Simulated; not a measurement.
System: a slab cut from WO₃ (slab content W₆O₁₈), space group P4/nmm (No. 129).

The given structure:
```
CELL_PARAMETERS angstrom
5.31465 0.00000 0.00000
0.00000 5.31465 0.00000
0.00000 0.00000 3.93293
ATOMIC_POSITIONS crystal
W 0.50000 0.00000 0.93558
W 0.00000 0.50000 0.06442
O 0.25000 0.75000 0.00000
O 0.75000 0.75000 0.00000
O 0.75000 0.25000 0.00000
O 0.25000 0.25000 0.00000
O 0.50000 0.00000 0.48942
O 0.00000 0.50000 0.51058
```

How it was computed, with an electronic-structure code: spacing and rumpling of the atomic planes of a slab cut from the relaxed bulk cell along the Miller plane (conventional indices), bottom to top, after all atoms relax, plane waves with PAW datasets, Γ-centred k mesh. Level: PBEsol, no spin polarisation.

- space group in which the indices count: 129
- Miller index h: 1
- Miller index k: 1
- Miller index l: 0
- top plane: O
- bottom plane: WO2
- planes: 6
- surface cell: (1, 1)
- slab thickness as cut: 9.4 Å
- vacuum: 15 Å
- surface area: 29.56 Å²
- surface a: 3.933 Å
- surface b: 7.516 Å
- surface angle: 90 °
- slab atoms: 24
- wave cutoff: 420 eV
- k mesh: 9×5×1
- occupations: Gaussian
- smearing width: 0.05 eV
- boundary: dipole corrected

Predict the spacing change of each pair of planes. The cases: 1–2; 2–3; 3–4; 4–5; 5–6.

The least value, 0.021 Å, is that of 5–6, and the largest, 0.339 Å, that of 4–5. In rising order: 5–6 (0.021), 3–4 (0.026), 1–2 (0.067), 2–3 (0.306), 4–5 (0.339), in Å. The spacing to next, in Å, is 1.946 for 1–2, 2.185 for 2–3, 1.905 for 3–4, 2.218 for 4–5 and 1.900 for 5–6. The content of the two planes is W2O4 and O2 for 1–2, O2 and W2O4 for 2–3, W2O4 and O2 for 3–4, O2 and W2O4 for 4–5 and W2O4 and O2 for 5–6.

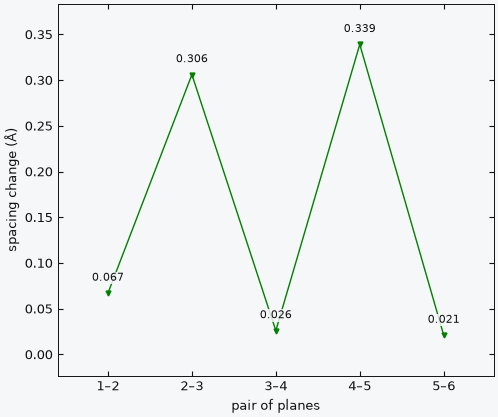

Caveats: a crossing between the sampled k points may be missed; no spin polarisation, a magnetic state may lie lower; no spin-orbit coupling, which matters for these elements; polar or open-shell cut of an insulator, not reconstructed; the slab's middle relaxes too; xc potential rough in thin density.

Wall time of the runs: PBEsol single point (2 runs, 8 to 24 atoms), 12 to 53 s each; PBEsol cell relaxation (8 atoms), 37 s; PBEsol relaxation (24 atoms), 12 min. They ran on 4 threads of Arm Neoverse V2. Launch command: `dft run input.yaml --threads 4 --pin off --max-ram 10240MiB --backend cpu --events-out ev --progress --plain --runs-dir out`. This isn't a like-for-like benchmark. The hosts were shared with other jobs. The program was a development build.
